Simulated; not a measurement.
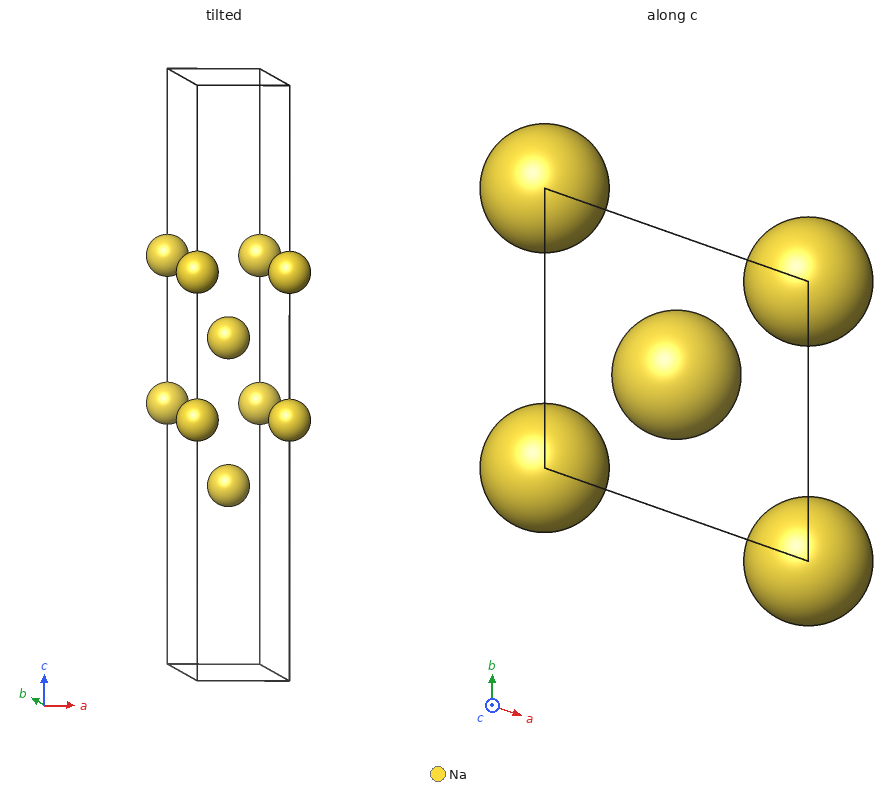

The figure gives a spheres-only picture of the atoms, viewed slightly off an axis and along the c axis. The parallelepiped is the simulation cell. Cell: a = 3.634 Å, b = 3.634 Å, c = 23.902 Å, α = 90.00°, β = 90.00°, γ = 109.47°.

The element is sodium. The cell holds four atoms. Na takes two kinds of site: two a cell with six Na at about 3.6 Å; two a cell with eight Na in a cubic arrangement at about 3.6 Å.

The structure comes from a structure based on an entry of the Materials Project, from which, or from its relaxed cell, a slab was cut. Earlier steps of the study may have refined or changed the cell and positions. A calculation with the program used it as input.

The PBE single point behind this (4 atoms in its input) took 4.5 s on 4 threads of Arm Neoverse V1, with a peak memory of 0.57 GiB. The host was shared with other jobs. The program was a development build.
